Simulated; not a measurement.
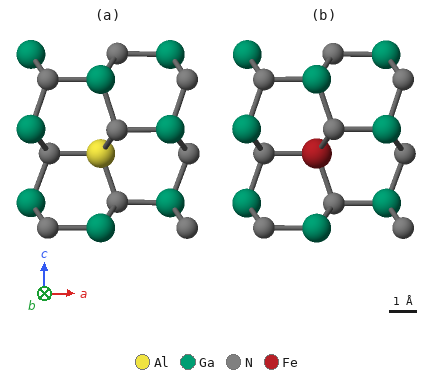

Left: perfect AlGa₃N₄. Right: the same region with one point defect, after relaxing the atoms in a supercell of 32 sites. A ball-and-stick model of the atoms within 4.6 Å of one point, in a slice 3.4 Å thick across the line of sight, seen along the b axis.

The calculation used DFT PBE, scalar-relativistic, plane waves, PAW. Settings: plane-wave cutoff 420 eV; k-point mesh 2 × 2 × 2; occupations gaussian; smearing width 0.01 eV; mesh shifted by (0.5, 0.5, 0.5); collinear spin. The cell is small and the k-mesh coarse, so the numbers are rough. The axes drawn are those of the host's conventional cell.

Question: Which defect is it?

Answer: An aluminium atom is replaced by iron.

The charge state of the cell is 0.

Question: What does the relaxation do around it?

Answer: In the host the Al atom has 4 N at 1.91 to 1.92 Å; the Fe atom ends with 4 N at 1.97 to 1.98 Å. Of the host's atoms, a nitrogen atom moves furthest from its site, by 0.07 Å. The cell's net moment is 5.00 μB. Relaxing the atoms from the host's sites lowers the energy by 0.14 eV. At a tolerance of 0.02 Å the relaxed supercell has space group Cm.

Wall times with 32 atoms in the input, where recorded: PBE single point, 6.3 s on 4 threads of AMD EPYC 7B13 (Zen 3); PBE relaxation, 59 s on 4 threads of virtual AMD Turin (Zen 5). This isn't a like-for-like benchmark. The machines were shared, and the program was a development build.
